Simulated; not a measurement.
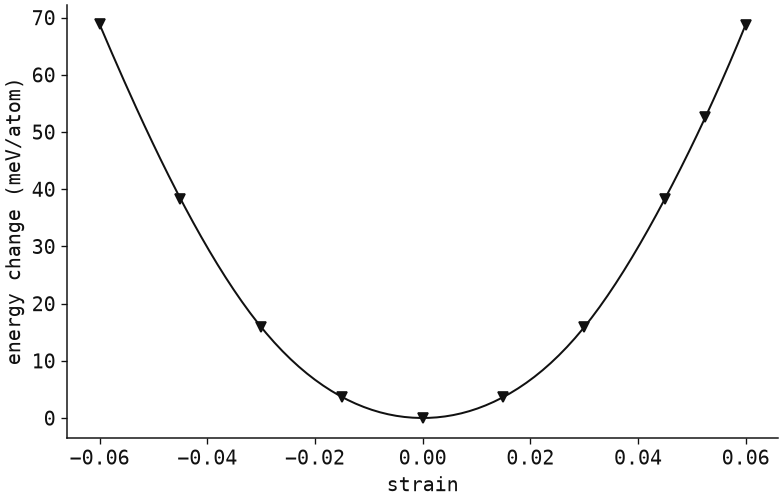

The figure shows the energy change against strain.

Calculation: homogeneous strain of a crystal along one Voigt pattern with engineering shear, fractional coordinates fixed, by plane-wave density functional theory with PAW datasets, free energies less that of the undisturbed cell, pressure positive in compression; scalar-relativistic. Level: PBE, no spin polarisation.

Question: For which of these solids was it computed?
A. TiSi₂, Immm (No. 71), 14.2 Å³/atom, strain pattern [0, 1, 0, 0, 0, 0]
B. P, P4/mmm (No. 123), 14.6 Å³/atom, strain pattern [1, -1, 0, 0, 0, 0]
C. Ge₂Pt, Pnnm (No. 58), 18.3 Å³/atom, strain pattern [1, 0, 0, 0, 0, 0]

Answer: B, P: energy change from 0.00 meV/atom to 68.80 meV/atom. The others give: TiSi₂, energy change from 0 meV/atom to 119 meV/atom; Ge₂Pt, energy change from 0.00 meV/atom to 5.27 meV/atom.

Timing: 25 of the runs behind this (PBE single point; inputs of 2 to 6 atoms) needed 14 to 24 s of wall time each (median 16 s), on one thread of AMD EPYC 9R45 (Zen 5) or Intel Xeon 6975P-C (Granite Rapids). The hosts were shared, so the times are rough. The program was a development build.
